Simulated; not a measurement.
# Energy of Si along a strain of the cell

System: Si (1 atom in the cell).
Method: DFT r2SCAN, scalar-relativistic, plane waves, PAW, no spin polarisation.

The 5 runs differ only in the geometry, by a strain of the cell at fixed fractional positions. Against run 3, the strain is εxx = η and εyy = η. The structure derives from a Materials Project entry.

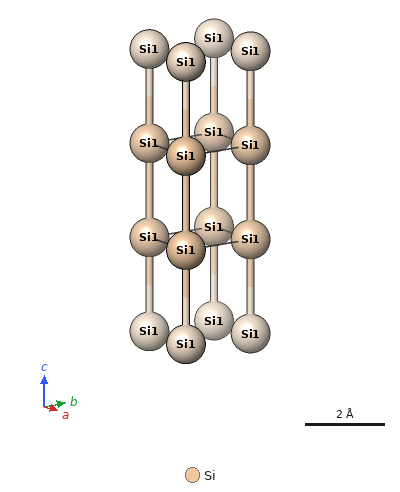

Figure 1. The structure of run 3 (ball-and-stick view of the cell of the calculation, seen slightly off an axis; neighbours outside the cell are drawn fainter; atoms are numbered from 1 in the order of the input). An atom can appear more than once, as a periodic image.

## Input of run 3
```yaml
crystal:
  lattice:
    - [2.6205428149, 0.0, 0.0]
    - [-1.3102714075, 2.2694566494, 0.0]
    - [0.0, 0.0, 2.4293590741]
  atoms:
    - { symbol: Si, position: [0.0, 0.0, 0.0] }
basis:
  ecutwfc: 500
kpoints:
  mp_grid: { grid: [24, 24, 20] }
hamiltonian:
  xc: r2scan
scf:
  occupations: { method: gaussian, width: 0.15 }
output:
  forces: true
  stress: true
  eigenvalues: true
```

Command:
```bash
dft run input.yaml --threads 1 --pin off --max-ram 2560MiB --backend cpu --events-out ev --progress --plain --runs-dir out
```

Lattice vectors (Å) and fractional positions of run 3:
```
   2.620543    0.000000    0.000000
  -1.310271    2.269457    0.000000
   0.000000    0.000000    2.429359
Si  0.000000  0.000000  0.000000
```

Run 2 differs from it as follows:
```diff
-    - [2.6205428149, 0.0, 0.0]
-    - [-1.3102714075, 2.2694566494, 0.0]
+    - [2.5812346727, 0.0, 0.0]
+    - [-1.2906173364, 2.2354147996, 0.0]
```

## Results, with one run withheld

```csv
run,strain parameter η (%),"free energy per atom, from the lowest run given (meV)",pressure (GPa)
1,−3.0000,44.23,12.80
2,−1.5000,?,?
3,0.0000,1.77,4.20
4,1.5000,0.00,0.85
5,3.0000,8.53,−1.98
```

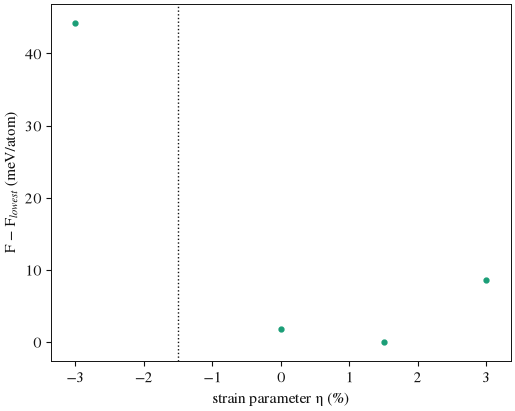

Figure 2. Free energy per atom of the runs given; the dotted line marks run 2.

Estimate the energy of run 2 from the others.

A quadratic polynomial in the coordinate, fitted to the 4 runs given, misses them by at most 0.58 meV per atom. With x = η − 0.3750, it reads F = 0.37327 − 3.8809 x + 2.6939 x² (meV per atom). At run 2 it gives 17.12 meV per atom, and the run itself gives 15.73. The fit has its minimum at η = 1.0953 %.

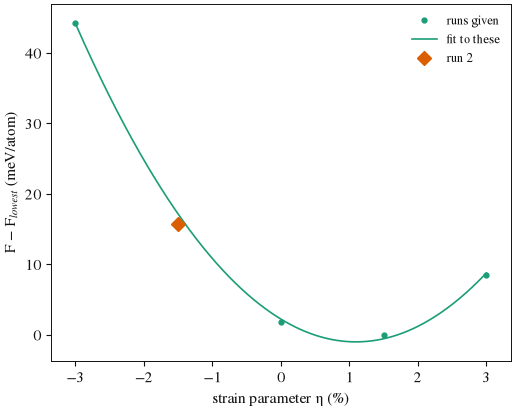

Figure 3. The fit and the withheld run.

## Output, shortened to warnings, some set-up lines, iterations and results (run 2)
```
Basis set: ecut = 500 eV, 369 PW (Γ), exchange–correlation on 80×80×72 points (64 copies of the dense FFT grid, shifted against one another)
Symmetry: 24 space group operations
k-points: 671 of 11520
Initial density: superposition of atomic densities (neutral atoms: chi_scale 0, normalization atom), corrected by the library's trained network
[...]
SCF iter   1: F=—  HF=-638.580857 eV  |F-HF|=—  |Δ(HF+E_count)|=         —  Δρ=4.99e-3  dr2=2.32e-3  dr2_τ=6.78e-3  ethr=1.77e-3  ⟨swp⟩=5.2  Hψ=38310  notcnv=0
SCF iter   2: F=—  HF=-638.607212 eV  |F-HF|=—  |Δ(HF+E_count)|=   2.64e-2  Δρ=3.33e-3  dr2=9.47e-4  dr2_τ=4.95e-6  ethr=5.79e-5  ⟨swp⟩=2.0  Hψ=13325  notcnv=0  defer=88
SCF iter   3: F=—  HF=-638.608179 eV  |F-HF|=—  |Δ(HF+E_count)|=   9.67e-4  Δρ=3.67e-4  dr2=1.14e-5  dr2_τ=1.47e-6  ethr=2.37e-5  ⟨swp⟩=2.1  Hψ=5287  notcnv=0  defer=88
SCF iter   4: F=—  HF=-638.608215 eV  |F-HF|=—  |Δ(HF+E_count)|=   3.63e-5  Δρ=3.80e-5  dr2=5.78e-8  dr2_τ=2.75e-9  ethr=2.85e-7  ⟨swp⟩=2.0  Hψ=5300  notcnv=0  defer=88
SCF iter   5: F=-638.608215 eV  HF=-638.608215 eV  |F-HF|=1.99e-8  |Δ(HF+E_count)|=   2.95e-7  Δρ=1.05e-5  dr2=6.72e-9  dr2_τ=1.98e-10  ethr=1.45e-9  ⟨swp⟩=2.0  Hψ=5304  …
SCF iter   6: F=-638.608215 eV  HF=-638.608215 eV  |F-HF|=6.97e-11  |Δ(HF+E_count)|=   2.31e-8  Δρ=6.74e-7  dr2=3.52e-11  dr2_τ=9.43e-13  ethr=1.68e-10  ⟨swp⟩=2.6  Hψ=14043  …
SCF 1 converged in 6 iterations: F = -638.608215 eV  dr2 = 3.52e-11
SCF converged after 6 iterations
Free energy (F): -638.608215 eV
Harris-Foulkes:  -638.608215 eV  (|F-HF|=6.97e-11)
Internal energy: -638.604150 eV  (E = F + TS)
E sigma→0 (E₀):  -638.606183 eV
Entropy (-TS):   -0.004065 eV (-4.065 meV/atom)
Fermi energy:    10.931879 eV
--- Per-component energies (eV) ---
  E_band       = 19.253892
  E_kinetic    = 42.737054
  E_local      = 1.680892  (includes V_loc(G=0)·N_el)
  E_nonlocal   = 24.694433
  E_hartree    = 0.964268
  E_xc         = -52.667689
  E_vxc        = -51.649822  (∫ρ·V_xc dr)
  E_paw        = -519.269912  (= ΣΔE_a)
  E_vpaw       = -2.274426  (= ΣTr[D̂ρ^β])
  E_aug_tail   = 0.000005  (compensation charges beyond the density's cutoff)
  E_vtau       = 2.137231  (kinetic-family band-sum trace: ∫τ·v_τ [+ j·A + Jᵃ·Aᵃ] dr)
  E_ewald      = -136.666769
  E_core_change = -0.076433  (= ΣΔE_core)
  E_smearing   = -0.004065  (= −TS)
  E_closure    = 0.000000  (closes the sum)
  Σ components = -638.608215   (vs F -638.608215, Δ=0.00e0)
--- Forces (eV/Å), atoms counted from 1 ---
  atom   1  Si    -0.00000000     0.00000000     0.00000000
  max |Σ_I F_I| component: 1.54e-33 eV/Å
--- Stress (GPa, compression-positive) ---
        7.806073      -0.000000      -0.000000
        0.000000       7.806073       0.000000
       -0.000000       0.000000       8.856697
  P = ⅓ Tr σ = 8.1563 GPa (81.563 kbar)
```

Cost: 5 timed runs behind this (r2SCAN single point) took 9.2 to 15 s of wall time each (median 9.7 s), on one thread of Intel Xeon Platinum 8259CL (Skylake/Cascade Lake). The hosts were shared, so the times are rough. The program was a development build.
